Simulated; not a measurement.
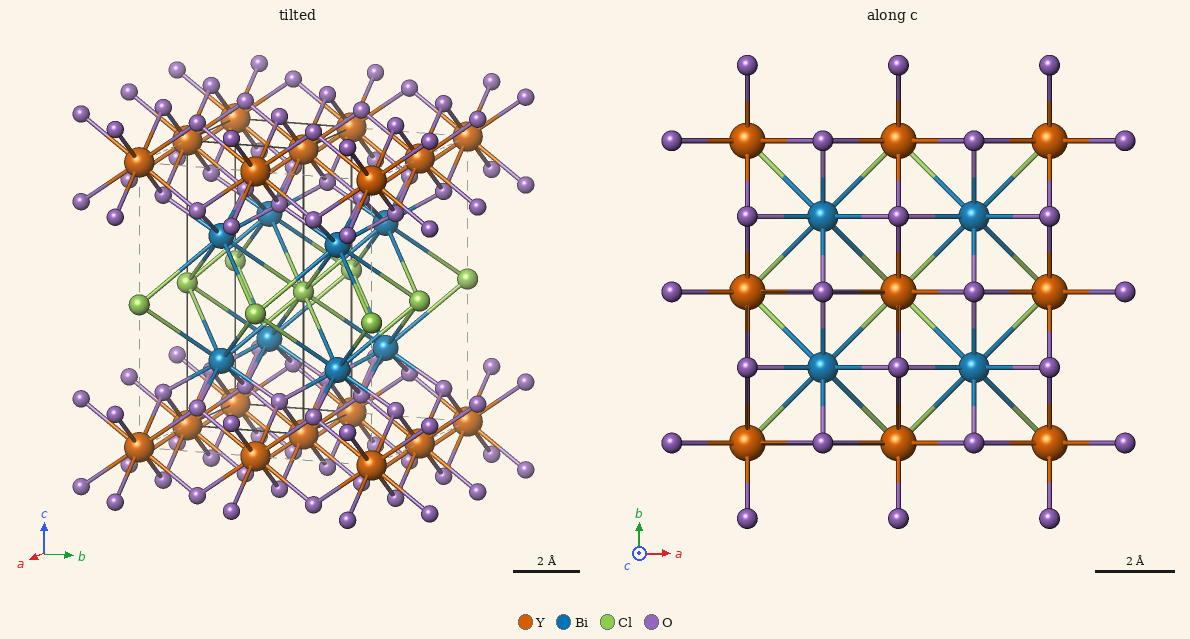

The structure above is drawn in ball-and-stick style and viewed slightly off an axis and along the c axis. The solid frame is a single conventional unit cell within a 2×2×1 block. A few atoms beyond the faces are included.

In words:

The stoichiometry is YBi2ClO4. It belongs to space group P4/mmm (No. 123) and has a primitive tetragonal lattice. Content of the cell: 1 Y, 2 Bi, 1 Cl, 4 O (Z = 1). The neighbours of Y are eight O in a cubic arrangement at about 2.4 Å. Each Bi has four Cl and four O (about 3.3 Å to Cl, 2.2 Å to O). The coordination shell of Cl holds eight Bi in a cubic arrangement at about 3.3 Å. Each O atom is coordinated by two Y and two Bi in a distorted tetrahedral arrangement (about 2.4 Å to Y, 2.2 Å to Bi). The bonds build a three-dimensional framework.

Its origin is a structure as deposited in the Crystallography Open Database. Earlier steps of the study may have refined or changed the cell and positions. It was the input of a calculation with the program.

Time and hardware: the PBE+D3(BJ) single point behind this (16 atoms in its input) took 4 s of wall time on 4 threads (processor not recorded). The command was `dft run input.yaml --threads 4 --pin off --max-ram 5120MiB --backend cpu --events-out ev --progress --plain --runs-dir out`. The program was a development build.
